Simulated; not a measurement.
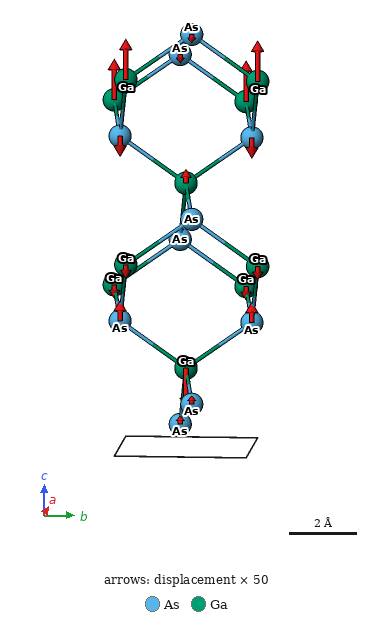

A relaxation of a slab of composition Ga4As5 (cut from the F-43m phase). The starting structure is drawn; red arrows show the displacements, magnified 50 times.

A ball-and-stick model of the cell of the calculation, outlined in the plane, without the vacuum, seen from a free direction.

Case: (1 0 0) slab, atoms relaxed. The slab is the (1 0 0) face of GaAs.

Method: DFT PBEsol, scalar-relativistic, plane waves, PAW. Settings: plane-wave cutoff 420 eV; k-point mesh 9 × 9 × 1; occupations gaussian; smearing width 0.05 eV; no spin polarisation; dipole correction; atoms relaxed in a fixed cell; force threshold 0.02 eV/Å; at most 60 steps.

### What happened in the run?

The energy falls by 11.0 meV per cell of the calculation in 2 accepted moves (3 points after the start). The largest force component goes from 0.26 to 0.0047 eV/Å. 1 step only repeated the SCF at the same geometry. The largest moves relative to the structure's centre, 0.025 Å, are those of Ga atoms. By element the largest moves are Ga 0.025 Å, As 0.013 Å. The lattice vectors keep their values. Among the contacts that change: As–Ga 2.450 → 2.472 Å, As–Ga 2.450 → 2.432 Å. The run took about 7 core-minutes on a shared host.
